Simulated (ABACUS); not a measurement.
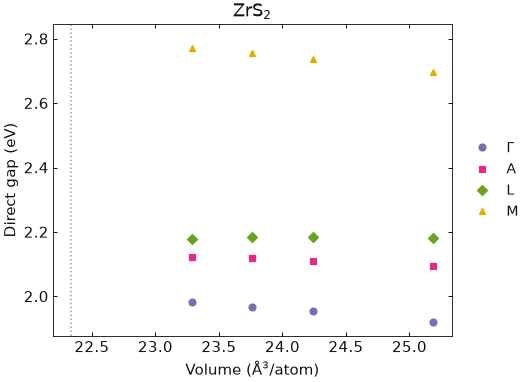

Direct gap at each named k point. One run is left out (dotted line).

System: CdI2-type ZrS₂, space group P-3m1, 3 atoms in the cell. The cell is scaled at fixed shape and fractional positions. At 23.76 Å³/atom, a = 3.691 Å, c = 6.041 Å (hexagonal axes). Level of theory: r2SCAN, SG15 ONCV 1.2 PBE, DZP LCAO (the cutoffs set its grid) basis, no spin polarisation, no spin-orbit coupling, 6×6×4 k mesh; code ABACUS 3.10.1.

| volume | Γ (eV) | A (eV) | L (eV) | M (eV) |
| --- | --- | --- | --- | --- |
| 23.29 Å³/atom | 1.98 | 2.12 | 2.18 | 2.77 |
| 23.76 Å³/atom | 1.97 | 2.12 | 2.18 | 2.75 |
| 24.24 Å³/atom | 1.95 | 2.11 | 2.19 | 2.74 |
| 25.19 Å³/atom | 1.92 | 2.09 | 2.18 | 2.70 |

> Fill in the row for 22.34 Å³/atom.

Fits through the other points against the logarithm of the volume give 2.02 eV at Γ, 2.14 eV at A, 2.18 eV at L and 2.81 eV at M (straight lines). The run itself gives 2.01, 2.12, 2.17 and 2.80 eV, within 0.02 eV of the estimates.

> What are the deformation potentials dE/d ln V?

Straight lines against ln V have slopes of −0.7 eV at Γ, −0.3 eV at A, +0.1 eV at L and −0.9 eV at M.

The atomic orbitals were generated for these runs and aren't a published set. The potentials were made for another functional. The basis of atomic orbitals isn't converged, which shifts gaps and empty levels. LDA, GGA and most meta-GGA functionals understate gaps. The cell is a database's computed one.

Wall time of the runs with 3 atoms in the input: r2SCAN equation of state (4 runs), 36 to 42 s each; r2SCAN band structure, 40 s. They ran on 4 MPI ranks of AMD EPYC 7R43 (Zen 3). The times give a sense of scale, and aren't a controlled comparison. The hosts were shared with other jobs, which can slow a run.
